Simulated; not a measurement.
## Geometry relaxation of Ge$_{2}$H (part 2 of 2)

The same run, continued: Ge$_{2}$H (slab, 24 atoms in the cell); DFT PBE+D3(BJ), scalar-relativistic, plane waves, PAW, no spin polarisation; cutoff 420 eV, 3×3×1 k-mesh, Gaussian smearing of 0.1 eV. The structure derives from an entry of the Crystallography Open Database. The input holds or restrains some coordinates. It belongs to a series of runs on one base structure; here: clean slab, lower planes held.

Geometry of the input (Å; fractional positions):
```
8.0601  0.0000  0.0000
-4.0301  6.9803  0.0000
0.0000  0.0000  23.1732
Ge 0.6667  0.3333  0.4113
Ge 0.6667  0.8333  0.4113
Ge 0.1667  0.3333  0.4113
Ge 0.1667  0.8333  0.4113
Ge 0.5000  0.5000  0.4468
Ge 0.5000  0.0000  0.4468
Ge -0.0000  0.5000  0.4468
Ge 0.0000  0.0000  0.4468
Ge -0.0000  0.5000  0.5532
Ge 0.0000  0.0000  0.5532
Ge 0.5000  0.5000  0.5532
Ge 0.5000  0.0000  0.5532
Ge 0.8333  0.6667  0.5887
Ge 0.8333  0.1667  0.5887
Ge 0.3333  0.6667  0.5887
Ge 0.3333  0.1667  0.5887
H  0.6667  0.3333  0.3452
H  0.6667  0.8333  0.3452
H  0.1667  0.3333  0.3452
H  0.1667  0.8333  0.3452
H  0.8333  0.6667  0.6548
H  0.8333  0.1667  0.6548
H  0.3333  0.6667  0.6548
H  0.3333  0.1667  0.6548
```

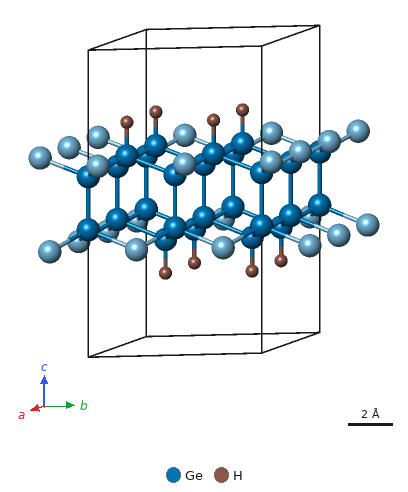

Fig. 1: The geometry at step 2 of the log (ball-and-stick view of the cell of the calculation, with the vacuum cut short, seen slightly off an axis; neighbours outside the cell are drawn fainter).

**What the program printed, continued**
```
--- Per-component energies (eV) ---
  E_band       = -4460.800156
  E_kinetic    = 1883.952105
  E_local      = -217469.980888  (includes V_loc(G=0)·N_el)
  E_nonlocal   = 6716.554310
  E_hartree    = 105278.044963
  E_xc         = -1274.958324
  E_vxc        = -1118.497155  (∫ρ·V_xc dr)
  E_paw        = -32331.243763  (= ΣΔE_a)
  E_vpaw       = -5028.896045  (= ΣTr[D̂ρ^β])
  E_aug_tail   = -0.005746  (compensation charges beyond the density's cutoff)
  E_efield     = 0.000002  (sawtooth field / dipole correction)
  E_vefield    = 0.002970  (∫n·V_field dr)
  E_ewald      = 68353.045889
  E_disp       = -3.554471  (pairwise vdW)
  E_smearing   = -0.000000  (= −TS)
  E_closure    = 0.000000  (closes the sum)
  Σ components = -68848.145923   (vs F -68848.145923, Δ=0.00e0)
--- Forces (eV/Å), atoms counted from 1 ---
  atom   1  Ge     0.00000000     0.00000000     0.24066290
  atom   2  Ge    -0.00000000     0.00000000     0.24066290
  atom   3  Ge    -0.00000000     0.00000000     0.24066290
  atom   4  Ge     0.00000000     0.00000000     0.24066290
  atom   5  Ge    -0.00000000    -0.00000000    -0.23812739
  atom   6  Ge     0.00000000    -0.00000000    -0.23812739
  atom   7  Ge     0.00000000    -0.00000000    -0.23812739
  atom   8  Ge     0.00000000    -0.00000000    -0.23812739
  atom   9  Ge    -0.00000000     0.00000000     0.00032064
  atom  10  Ge     0.00000000     0.00000000     0.00032064
  atom  11  Ge    -0.00000000     0.00000000     0.00032064
  atom  12  Ge     0.00000000     0.00000000     0.00032064
  atom  13  Ge    -0.00000000    -0.00000000     0.00158503
  atom  14  Ge    -0.00000000    -0.00000000     0.00158503
  atom  15  Ge    -0.00000000    -0.00000000     0.00158503
  atom  16  Ge    -0.00000000    -0.00000000     0.00158503
  atom  17  H     -0.00000000     0.00000000    -0.00401095
  atom  18  H     -0.00000000     0.00000000    -0.00401095
  atom  19  H     -0.00000000     0.00000000    -0.00401095
  atom  20  H     -0.00000000     0.00000000    -0.00401095
  atom  21  H     -0.00000000    -0.00000000    -0.00052721
  atom  22  H     -0.00000000    -0.00000000    -0.00052721
  atom  23  H     -0.00000000    -0.00000000    -0.00052721
  atom  24  H     -0.00000000    -0.00000000    -0.00052721
  max |Σ_I F_I| component: 3.88e-4 eV/Å
--- Band table (eV) ---
  k-point 0: bands = ["-25.3329", "-25.3329", "-25.3329", "-25.3181", "-25.3181", "-25.3181", "-25.3119", "-25.3119", "-25.2872", "-25.2872", "-25.2872", "-25.2729", "-25.2628", "-25.2628", "-25.2628", "-25.2538", "-25.2538", "-25.2411", "-25.2411", "-25.2411", "-25.2295", "-25.2295", "-25.2204", "-25.2204", "-25.2204", "-25.1924", "-25.1924", "-25.1924", "-25.1781", "-25.1742", "-25.1742", "-25.1742", "-25.1721", "-25.1721", "-25.1516", "-25.1516", "-25.1516", "-25.1279", "-25.1279", "-25.1279", "-25.1161", "-25.1110", "-25.1110", "-25.1110", "-25.0989", "-25.0989", "-25.0989", "-25.0815", "-25.0815", "-25.0815", "-25.0759", "-25.0759", "-25.0679", "-25.0679", "-25.0679", "-25.0513", "-25.0513", "-25.0513", "-25.0442", "-25.0442", "-25.0371", "-25.0371", "-25.0371", "-25.0311", "-25.0161", "-25.0161", "-25.0161", "-25.0108", "-25.0108", "-25.0108", "-25.0009", "-25.0009", "-24.9752", "-24.9752", "-24.9632", "-24.9632", "-24.9632", "-24.9569", "-24.9569", "-24.9569", "-12.8126", "-11.8361", "-10.8852", "-10.8852", "-10.8852", "-10.1694", "-10.1694", "-10.1694", "-9.0545", "-9.0545", "-9.0545", "-8.0064", "-8.0064", "-8.0064", "-7.7396", "-5.8410", "-4.9909", "-4.9909", "-4.9909", "-4.4279", "-4.4279", "-4.4279", "-3.1695", "-3.1695", "-3.1695", "-3.0906", "-3.0906", "-3.0906", "-2.6258", "-2.3034", "-2.3034", "-2.3034", "-1.5960", "-1.5960", "-0.8587", "-0.8587", "-0.1777", "0.0864", "0.5708", "0.5708", "0.5708", "0.6443", "0.6443", "0.6443", "1.5352", "1.5352", "1.5352", "2.2627", "2.5788", "2.5788", "3.0471", "3.1121", "3.1121", "3.1121", "3.2013", "3.2013", "3.6127", "3.9600", "4.1594", "4.1594"]
  k-point 1: bands = ["-25.3457", "-25.3457", "-25.3298", "-25.3216", "-25.3201", "-25.3189", "-25.3150", "-25.3150", "-25.2834", "-25.2818", "-25.2818", "-25.2769", "-25.2722", "-25.2722", "-25.2603", "-25.2540", "-25.2493", "-25.2444", "-25.2263", "-25.2263", "-25.2218", "-25.2197", "-25.2162", "-25.2139", "-25.2139", "-25.2013", "-25.1840", "-25.1840", "-25.1766", "-25.1661", "-25.1656", "-25.1656", "-25.1604", "-25.1567", "-25.1549", "-25.1497", "-25.1497", "-25.1337", "-25.1305", "-25.1305", "-25.1214", "-25.1214", "-25.1162", "-25.1150", "-25.1033", "-25.1033", "-25.1005", "-25.0956", "-25.0905", "-25.0880", "-25.0848", "-25.0848", "-25.0787", "-25.0787", "-25.0629", "-25.0548", "-25.0526", "-25.0526", "-25.0470", "-25.0470", "-25.0427", "-25.0374", "-25.0351", "-25.0270", "-25.0178", "-25.0141", "-25.0141", "-25.0124", "-25.0060", "-25.0060", "-25.0053", "-25.0049", "-24.9671", "-24.9670", "-24.9631", "-24.9631", "-24.9628", "-24.9592", "-24.9478", "-24.9478", "-12.5223", "-11.7021", "-11.5505", "-10.9859", "-10.9859", "-10.7644", "-10.1396", "-10.1396", "-8.9796", "-8.9796", "-8.3222", "-7.7675", "-7.7217", "-7.7217", "-6.9183", "-5.9519", "-4.9652", "-4.9652", "-4.9380", "-4.3141", "-4.3141", "-4.2037", "-4.0011", "-4.0011", "-3.6736", "-3.3223", "-3.3223", "-2.9314", "-2.8859", "-2.8831", "-2.8831", "-2.8486", "-2.5315", "-2.1491", "-2.0259", "-1.3266", "0.6673", "0.8294", "1.1129", "1.2418", "1.7364", "1.7364", "1.9164", "1.9164", "2.1061", "2.2529", "2.3854", "2.3854", "2.9037", "3.0613", "3.0613", "3.1556", "3.2360", "3.2847", "3.6738", "3.6738", "3.7059", "3.7724", "3.8723", "4.1454"]
  k-point 2: bands = ["-25.3555", "-25.3342", "-25.3342", "-25.3342", "-25.3184", "-25.3184", "-25.3184", "-25.3136", "-25.2857", "-25.2797", "-25.2797", "-25.2797", "-25.2728", "-25.2643", "-25.2643", "-25.2643", "-25.2398", "-25.2398", "-25.2398", "-25.2187", "-25.2162", "-25.2162", "-25.2162", "-25.1980", "-25.1980", "-25.1980", "-25.1903", "-25.1741", "-25.1709", "-25.1709", "-25.1709", "-25.1643", "-25.1566", "-25.1550", "-25.1550", "-25.1550", "-25.1370", "-25.1370", "-25.1370", "-25.1304", "-25.1151", "-25.1151", "-25.1151", "-25.1142", "-25.1065", "-25.1065", "-25.1065", "-25.1058", "-25.0988", "-25.0937", "-25.0937", "-25.0937", "-25.0743", "-25.0729", "-25.0681", "-25.0681", "-25.0681", "-25.0565", "-25.0414", "-25.0414", "-25.0414", "-25.0275", "-25.0275", "-25.0275", "-25.0189", "-25.0189", "-25.0189", "-25.0177", "-25.0057", "-25.0057", "-25.0057", "-24.9968", "-24.9655", "-24.9655", "-24.9655", "-24.9614", "-24.9556", "-24.9556", "-24.9556", "-24.9401", "-11.9615", "-11.9615", "-11.9615", "-11.0052", "-11.0052", "-11.0052", "-10.2341", "-9.6991", "-9.6115", "-8.2089", "-8.0622", "-8.0622", "-8.0622", "-6.4907", "-6.4907", "-6.4907", "-4.9146", "-4.8648", "-4.6294", "-4.6294", "-4.6294", "-4.0404", "-4.0234", "-4.0234", "-4.0234", "-3.9965", "-3.1087", "-3.0248", "-3.0248", "-3.0248", "-2.9013", "-2.9013", "-2.9013", "-2.3749", "-2.3749", "-2.3749", "2.0917", "2.0917", "2.0917", "2.1236", "2.1482", "2.1482", "2.1482", "2.2407", "2.2484", "2.3027", "2.3027", "2.3027", "2.5799", "2.5799", "2.5799", "3.5029", "3.5029", "3.5029", "3.7828", "3.7828", "3.7828", "4.2187", "4.2187", "4.2187"]
--- Relaxed structure (3 steps of the walk, 3 accepted, 0 SCFs on fresh bases) ---
  F+E_penalty+E_count = -68848.14592251 eV   max|allowed force component| = 4.011e-3 eV/Å
  atoms:
    - { symbol: Ge, position: [0.6666666666666665, 0.33333333333333337, 0.4112513458] }
    - { symbol: Ge, position: [0.6666666666666665, 0.8333333333333333, 0.4112513458] }
    - { symbol: Ge, position: [0.16666666666666669, 0.33333333333333337, 0.4112513458] }
    - { symbol: Ge, position: [0.16666666666666663, 0.8333333333333331, 0.4112513458] }
    - { symbol: Ge, position: [0.5, 0.49999999999999994, 0.4467508075] }
    - { symbol: Ge, position: [0.49999999999999994, 0.0, 0.4467508075] }
    - { symbol: Ge, position: [5.551115123125783e-17, 0.49999999999999994, 0.4467508075] }
    - { symbol: Ge, position: [0.0, 0.0, 0.4467508075] }
    - { symbol: Ge, position: [5.551115123125783e-17, 0.49999999999999994, 0.5524083503568917] }
    - { symbol: Ge, position: [-8.946353647730596e-20, -3.717372333230056e-31, 0.5524083503568917] }
    - { symbol: Ge, position: [0.5, 0.49999999999999994, 0.5524083503568917] }
    - { symbol: Ge, position: [0.49999999999999994, 0.0, 0.5524083503568917] }
    - { symbol: Ge, position: [0.8333333333333334, 0.6666666666666666, 0.5863595800619492] }
    - { symbol: Ge, position: [0.8333333333333333, 0.16666666666666666, 0.5863595800619492] }
    - { symbol: Ge, position: [0.3333333333333334, 0.6666666666666666, 0.5863595800619492] }
    - { symbol: Ge, position: [0.33333333333333337, 0.16666666666666666, 0.5863595800619492] }
    - { symbol: H, position: [0.6666666666666665, 0.33333333333333337, 0.3441908681720136] }
    - { symbol: H, position: [0.6666666666666665, 0.8333333333333333, 0.3441908681720136] }
    - { symbol: H, position: [0.16666666666666669, 0.33333333333333337, 0.3441908681720136] }
    - { symbol: H, position: [0.16666666666666663, 0.8333333333333331, 0.3441908681720136] }
    - { symbol: H, position: [0.8333333333333334, 0.6666666666666666, 0.653483558871951] }
    - { symbol: H, position: [0.8333333333333333, 0.16666666666666666, 0.653483558871951] }
    - { symbol: H, position: [0.3333333333333334, 0.6666666666666666, 0.653483558871951] }
    - { symbol: H, position: [0.33333333333333337, 0.16666666666666666, 0.653483558871951] }
```

**Trajectory as extended XYZ (Å, eV, eV/Å), 3 frames, from step=1 to step=3**
```
24
Lattice="8.0601 0.0000 0.0000 -4.0301 6.9803 0.0000 0.0000 0.0000 23.1732" Properties=species:S:1:pos:R:3:forces:R:3 step=1 energy=-68848.08491
Ge    4.0301    2.3268    9.5300    0.0000   0.0000   0.6213
Ge    2.0150    5.8169    9.5300    0.0000   0.0000   0.6213
Ge    0.0000    2.3268    9.5300    0.0000   0.0000   0.6213
Ge   -2.0150    5.8169    9.5300    0.0000   0.0000   0.6213
Ge    2.0150    3.4901   10.3526    0.0000   0.0000  -0.0701
Ge    4.0301    0.0000   10.3526    0.0000   0.0000  -0.0701
Ge   -2.0150    3.4901   10.3526    0.0000   0.0000  -0.0701
Ge    0.0000    0.0000   10.3526    0.0000   0.0000  -0.0701
Ge   -2.0150    3.4901   12.8205    0.0000   0.0000   0.0701
Ge    0.0000    0.0000   12.8205    0.0000   0.0000   0.0701
Ge    2.0150    3.4901   12.8205    0.0000   0.0000   0.0701
Ge    4.0301    0.0000   12.8205    0.0000   0.0000   0.0701
Ge    4.0301    4.6535   13.6432    0.0000   0.0000  -0.6213
Ge    6.0451    1.1634   13.6432    0.0000   0.0000  -0.6213
Ge    0.0000    4.6535   13.6432    0.0000   0.0000  -0.6213
Ge    2.0150    1.1634   13.6432    0.0000   0.0000  -0.6213
H     4.0301    2.3268    8.0000    0.0000   0.0000  -0.3754
H     2.0150    5.8169    8.0000    0.0000   0.0000  -0.3754
H     0.0000    2.3268    8.0000    0.0000   0.0000  -0.3754
H    -2.0150    5.8169    8.0000    0.0000   0.0000  -0.3754
H     4.0301    4.6535   15.1732    0.0000   0.0000   0.3755
H     6.0451    1.1634   15.1732    0.0000   0.0000   0.3755
H     0.0000    4.6535   15.1732    0.0000   0.0000   0.3755
H     2.0150    1.1634   15.1732    0.0000   0.0000   0.3755
24
Lattice="8.0601 0.0000 0.0000 -4.0301 6.9803 0.0000 0.0000 0.0000 23.1732" Properties=species:S:1:pos:R:3:forces:R:3 step=2 energy=-68848.13676
Ge    4.0301    2.3268    9.5300    0.0000   0.0000   0.3115
Ge    2.0150    5.8169    9.5300    0.0000   0.0000   0.3115
Ge    0.0000    2.3268    9.5300    0.0000   0.0000   0.3115
Ge   -2.0150    5.8169    9.5300    0.0000   0.0000   0.3115
Ge    2.0150    3.4901   10.3526    0.0000   0.0000  -0.2748
Ge    4.0301    0.0000   10.3526    0.0000   0.0000  -0.2748
Ge   -2.0150    3.4901   10.3526    0.0000   0.0000  -0.2748
Ge    0.0000    0.0000   10.3526    0.0000   0.0000  -0.2748
Ge   -2.0150    3.4901   12.7972    0.0000   0.0000  -0.1041
Ge    0.0000    0.0000   12.7972    0.0000   0.0000  -0.1041
Ge    2.0150    3.4901   12.7972    0.0000   0.0000  -0.1041
Ge    4.0301    0.0000   12.7972    0.0000   0.0000  -0.1041
Ge    4.0301    4.6535   13.5626    0.0000   0.0000   0.0457
Ge    6.0451    1.1634   13.5626    0.0000   0.0000   0.0457
Ge    0.0000    4.6535   13.5626    0.0000   0.0000   0.0457
Ge    2.0150    1.1634   13.5626    0.0000   0.0000   0.0457
H     4.0301    2.3268    7.9815    0.0000   0.0000  -0.0828
H     2.0150    5.8169    7.9815    0.0000   0.0000  -0.0828
H     0.0000    2.3268    7.9815    0.0000   0.0000  -0.0828
H    -2.0150    5.8169    7.9815    0.0000   0.0000  -0.0828
H     4.0301    4.6535   15.1115    0.0000   0.0000   0.1055
H     6.0451    1.1634   15.1115    0.0000   0.0000   0.1055
H     0.0000    4.6535   15.1115    0.0000   0.0000   0.1055
H     2.0150    1.1634   15.1115    0.0000   0.0000   0.1055
24
Lattice="8.0601 0.0000 0.0000 -4.0301 6.9803 0.0000 0.0000 0.0000 23.1732" Properties=species:S:1:pos:R:3:forces:R:3 step=3 energy=-68848.14592
Ge    4.0301    2.3268    9.5300    0.0000   0.0000   0.2407
Ge    2.0150    5.8169    9.5300    0.0000   0.0000   0.2407
Ge    0.0000    2.3268    9.5300    0.0000   0.0000   0.2407
Ge   -2.0150    5.8169    9.5300    0.0000   0.0000   0.2407
Ge    2.0150    3.4901   10.3526    0.0000   0.0000  -0.2381
Ge    4.0301    0.0000   10.3526    0.0000   0.0000  -0.2381
Ge   -2.0150    3.4901   10.3526    0.0000   0.0000  -0.2381
Ge    0.0000    0.0000   10.3526    0.0000   0.0000  -0.2381
Ge   -2.0150    3.4901   12.8011    0.0000   0.0000   0.0003
Ge    0.0000    0.0000   12.8011    0.0000   0.0000   0.0003
Ge    2.0150    3.4901   12.8011    0.0000   0.0000   0.0003
Ge    4.0301    0.0000   12.8011    0.0000   0.0000   0.0003
Ge    4.0301    4.6535   13.5878    0.0000   0.0000   0.0016
Ge    6.0451    1.1634   13.5878    0.0000   0.0000   0.0016
Ge    0.0000    4.6535   13.5878    0.0000   0.0000   0.0016
Ge    2.0150    1.1634   13.5878    0.0000   0.0000   0.0016
H     4.0301    2.3268    7.9760    0.0000   0.0000  -0.0040
H     2.0150    5.8169    7.9760    0.0000   0.0000  -0.0040
H     0.0000    2.3268    7.9760    0.0000   0.0000  -0.0040
H    -2.0150    5.8169    7.9760    0.0000   0.0000  -0.0040
H     4.0301    4.6535   15.1433    0.0000   0.0000  -0.0005
H     6.0451    1.1634   15.1433    0.0000   0.0000  -0.0005
H     0.0000    4.6535   15.1433    0.0000   0.0000  -0.0005
H     2.0150    1.1634   15.1433    0.0000   0.0000  -0.0005
```

**Key numbers**

| quantity | value |
| --- | --- |
| outcome | converged under the restraints of the input |
| electrons treated | 232 |
| free energy | −68848.1459 eV |
| vacuum level above the Fermi level, top face | 4.17 eV |
| vacuum level above the Fermi level, bottom face | 4.18 eV |
| Fermi energy | −0.513 eV |
| gap on the k-point mesh | 0.68 eV |
| final volume | 1303.77 Å³ |
| vacuum level above the Fermi level (upper face) | 4.17 eV |
| largest force (length of the vector) at the end, held atoms and coordinates included | 0.241 eV/Å |
| hardware | 8 threads of AMD EPYC (Zen 5), 32 GiB of memory available, shared host |
| wall time | 9.4 s (CPU time 69 s) |
| peak memory | 2.5 GiB |
